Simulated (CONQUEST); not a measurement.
# Single-point calculation at one volume of an equation of state of GeSe

System: GeSe (Pnma, 8 atoms in the cell).
Method: Kohn-Sham DFT of a periodic cell, PBE, PseudoDojo NC PBE, no spin polarisation (CONQUEST 1.3).

The structure derives from an entry of the Crystallography Open Database. It belongs to a series of runs on one base structure; here: volume scaled by 1.02.

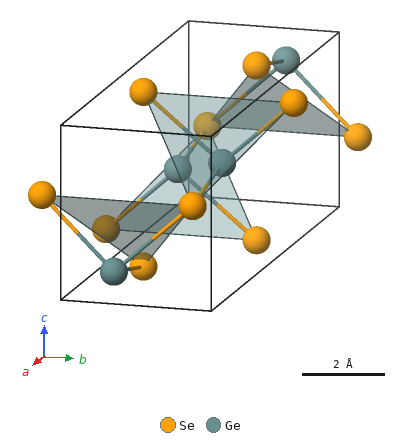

Figure 1. The structure (polyhedral view of the cell of the calculation, set on other vectors, seen slightly off an axis; polyhedra are completed across the faces of the cell).

**Key numbers**

```csv
quantity,value
outcome,converged
space group (tolerance 0.01 Å),Pnma (62)
electrons treated,120
free energy,−22912.1398 eV
Fermi energy,−3.834 eV
gap on the k-point mesh,0.82 eV
pressure,12.14 GPa
largest force (length of the vector),1.710 eV/Å
hardware,"1 thread of AMD EPYC (Zen 5), 16 GiB of memory available, shared host"
wall time,17 s
peak memory,0.65 GiB
```

**Notes**

Points of doubt noted for this run: small atomic basis. The cell is under a pressure of 12.1 GPa at this level, so it is not at its equilibrium volume.

**Input file**
```
IO.Title GeSe
IO.Coordinates coords.dat
IO.FractionalAtomicCoords T
IO.Iprint 2
IO.Iprint_init 1
General.NumberOfSpecies 2
General.PseudopotentialType hamann
AtomMove.TypeOfRun static
AtomMove.FullStress T
Grid.PointsAlongX 36
Grid.PointsAlongY 48
Grid.PointsAlongZ 108
DM.SolutionMethod diagon
Diag.MPMesh T
Diag.GammaCentred T
Diag.MPMeshX 7
Diag.MPMeshY 6
Diag.MPMeshZ 3
Diag.kT 0.00183747
minE.SCTolerance 1e-6
SC.MaxIters 100
IO.AtomChargeOutput T
%block ChemicalSpeciesLabel
1 78.960 Se
2 72.610 Ge
%endblock
```

Launched with:
```bash
Conquest
```

**The program's output**
```
Simulation cell dimensions:     7.2666 a0 x     8.3318 a0 x    20.5252 a0

      Atomic coordinates (a0)
         Atom         X         Y         Z  Species
            1    1.8166    4.1909    3.0377        1
            2    1.8166    8.3068   13.3003        1
            3    5.4499    0.0250    7.2249        1
            4    5.4499    4.1409   17.4875        1
            5    1.8166    0.8832   18.0416        2
            6    1.8166    3.2827    7.7790        2
            7    5.4499    5.0491   12.7461        2
            8    5.4499    7.4486    2.4835        2

         Monkhorst-Pack mesh:   7 x   6 x   3 gamma-centred
        This calculation includes non-local pseudopotentials,
         with a maximum core radius of      7.09479220

    Job title: GeSe
    Job to be run: static calculation

    Ground state search:
      Support functions represented with PAO basis
      1:1 PAO to SF mapping
      Non-spin-polarised electrons
      Solving for the K matrix using diagonalisation
      Using Fermi-Dirac smearing

    Integration grid size:     36 x   48 x  108

    Integration grid spacing:  0.202 a0 x 0.174 a0 x 0.190 a0

    Number of species:  2
    --------------------------------------------------------
    |   #  mass (au)  Charge (e)  SF Rad (a0)  NSF  Label  |
    --------------------------------------------------------
    |   1     78.960      16.000        6.661    9  Se     |
    |   2     72.610      14.000        7.468    9  Ge     |
    --------------------------------------------------------
          SCF tolerance:                 0.00000100
          SCF iterations:               100

    The functional used will be GGA PBE96

           radial cut-off to be used is taken to be max PAO cut-off radius for this species:    6.366323

           greatest ang. mom. for making density from PAOs:  2

           radial cut-off to be used is taken to be max PAO cut-off radius for this species:    7.094792

           greatest ang. mom. for making density from PAOs:  2
    Minimum blocs/proc is     2916. Maximum blocs/proc is     2916
    set_atom_dens: In set_atomic_density, electrons :     120.000000000000
 matrix_size & matrix_size_padH =           72          72

    Screened ion int: energy:    -650.805994003877 Ha

    new_SC_potl: Starting.  Tolerance:  0.10000E-05

    PulayMixSC: Starting Pulay mixing, A_up =  0.500 A_dn =  0.500
    PulayMixSC: Spin non-polarised calculation.
          Harris-Foulkes Energy            :      -842.046985408182195 Ha
          GroundState Energy (E-(1/2)TS)   :      -842.046985416652205 Ha
          Free Energy (E-TS)               :      -842.046985425122216 Ha
          DFT Total Energy                 :      -841.975018630591194 Ha
          Total number of electrons        :       119.999999999996660
    PulayMixSC: Pulay iteration     1 residual:              0.90869E-03
          Harris-Foulkes Energy            :      -842.007874412290676 Ha
          GroundState Energy (E-(1/2)TS)   :      -842.007874552262138 Ha
          Free Energy (E-TS)               :      -842.007874692233599 Ha
          DFT Total Energy                 :      -842.003692980132428 Ha
          Total number of electrons        :       120.000037483219927
    PulayMixSC: Pulay iteration     2 residual:              0.26112E-03
          Harris-Foulkes Energy            :      -842.005872355849647 Ha
          GroundState Energy (E-(1/2)TS)   :      -842.005872447608908 Ha
          Free Energy (E-TS)               :      -842.005872539368170 Ha
          DFT Total Energy                 :      -842.005234596189212 Ha
          Total number of electrons        :       120.000058380181031
    PulayMixSC: Pulay iteration     3 residual:              0.91326E-04
          Harris-Foulkes Energy            :      -842.005618917957122 Ha
          GroundState Energy (E-(1/2)TS)   :      -842.005619051659210 Ha
          Free Energy (E-TS)               :      -842.005619185361184 Ha
          DFT Total Energy                 :      -842.005591464040322 Ha
          Total number of electrons        :       120.000067788502832
    PulayMixSC: Pulay iteration     4 residual:              0.28692E-04
          Harris-Foulkes Energy            :      -842.005606995960989 Ha
          GroundState Energy (E-(1/2)TS)   :      -842.005607120366903 Ha
          Free Energy (E-TS)               :      -842.005607244772932 Ha
          DFT Total Energy                 :      -842.005606646415458 Ha
          Total number of electrons        :       120.000073858619317
    PulayMixSC: Pulay iteration     5 residual:              0.35819E-05
          Harris-Foulkes Energy            :      -842.005606831227396 Ha
          GroundState Energy (E-(1/2)TS)   :      -842.005606956194242 Ha
          Free Energy (E-TS)               :      -842.005607081160974 Ha
          DFT Total Energy                 :      -842.005606814542489 Ha
          Total number of electrons        :       120.000074453826414
    PulayMixSC: Pulay iteration     6 residual:              0.61413E-06
    PulayMixSC: Reached SCF tolerance of  0.61413E-06 after      6 iterations
      | Number of electrons      =       120.000074
      |* band energy as 2Tr[K.H] =      -133.439165143993421 Ha
      |  screened ion-ion energy =      -650.805994003877458 Ha
      |  Ha correction           =         0.134942170920809 Ha
      |  XC correction           =       -57.895384185071855 Ha
      | GS Energy as E-(1/2)TS   =      -842.005606956194242 Ha
      | Free Energy as E-TS      =      -842.005607081160974 Ha
      |* Harris-Foulkes energy   =      -842.005606831227396 Ha
      |* DFT total energy        =      -842.005606814542489 Ha
      |  estimated accuracy      =        -0.000000016684908 Ha

    force: Forces on atoms (Ha/a0)
    force:  Atom   X              Y              Z
    force:     1  -0.0000000000  -0.0165970386  -0.0214448073
    force:     2  -0.0000000000   0.0165970386  -0.0214448073
    force:     3  -0.0000000000  -0.0165970386   0.0214448073
    force:     4  -0.0000000000   0.0165970386   0.0214448073
    force:     5  -0.0000000000  -0.0160984982   0.0290999710
    force:     6  -0.0000000000   0.0160984982   0.0290999710
    force:     7  -0.0000000000  -0.0160984982  -0.0290999710
    force:     8   0.0000000000   0.0160984982  -0.0290999710

    force: Maximum force :        0.02909997(Ha/a0) on atom         7 in z direction
    force: Force Residual:        0.03034231 Ha/a0
    force: Total stress:        -12.22695934     0.00000000     0.00000000 GPa
                             0.00000000   -10.26751249    -0.00000000
                            -0.00000000    -0.00000000   -13.91501150
    force: Average pressure:     12.13649444 GPa

    force: Finished force
    get_E_and_F: Change in energy during last step of electronic optimisation:  0.16473E-06

    BIBLIOGRAPHY: Please consider citing the following references in the conquest.bib file

    CONQUEST:         Bowler2002pt, Miyazaki2004, Nakata2020
    Basis:            Bowler2019
    DM:               Bowler:2006xr
    Pseudopotentials: Hamann2013, Bowler2019
    XC functional:    Perdew1996
```

**File coords.dat**
```
    7.2665615058     0.0000000000     0.0000000000
    0.0000000000     8.3318165958     0.0000000000
    0.0000000000     0.0000000000    20.5251828923
8
  0.2500000000   0.5030000000   0.1480000000 1 T T T
  0.2500000000   0.9970000000   0.6480000000 1 T T T
  0.7500000000   0.0030000000   0.3520000000 1 T T T
  0.7500000000   0.4970000000   0.8520000000 1 T T T
  0.2500000000   0.1060000000   0.8790000000 2 T T T
  0.2500000000   0.3940000000   0.3790000000 2 T T T
  0.7500000000   0.6060000000   0.6210000000 2 T T T
  0.7500000000   0.8940000000   0.1210000000 2 T T T
```

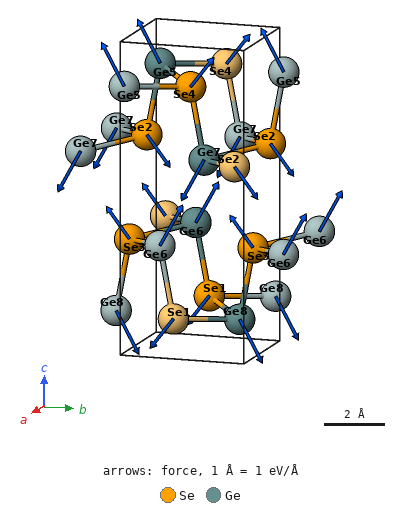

Figure 2. Forces on the atoms as blue arrows (ball-and-stick view of the cell of the calculation, seen slightly off an axis; neighbours outside the cell are drawn fainter; atoms are numbered from 1 in the order of the input). The largest act on all 4 Ge atoms (1.71 eV/Å); all 4 Se atoms (1.39 eV/Å). The geometry is not a stationary point of this energy.

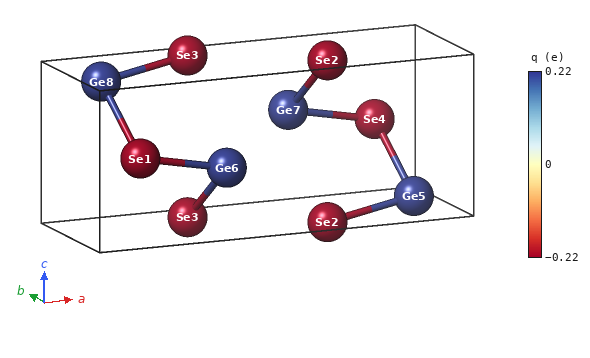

Figure 3. Mulliken charges, as the colour of each atom (ball-and-stick view of the cell of the calculation, set on other vectors, seen slightly off an axis; atoms are numbered from 1 in the order of the input). By element: Se −0.21 and Ge +0.21 e.
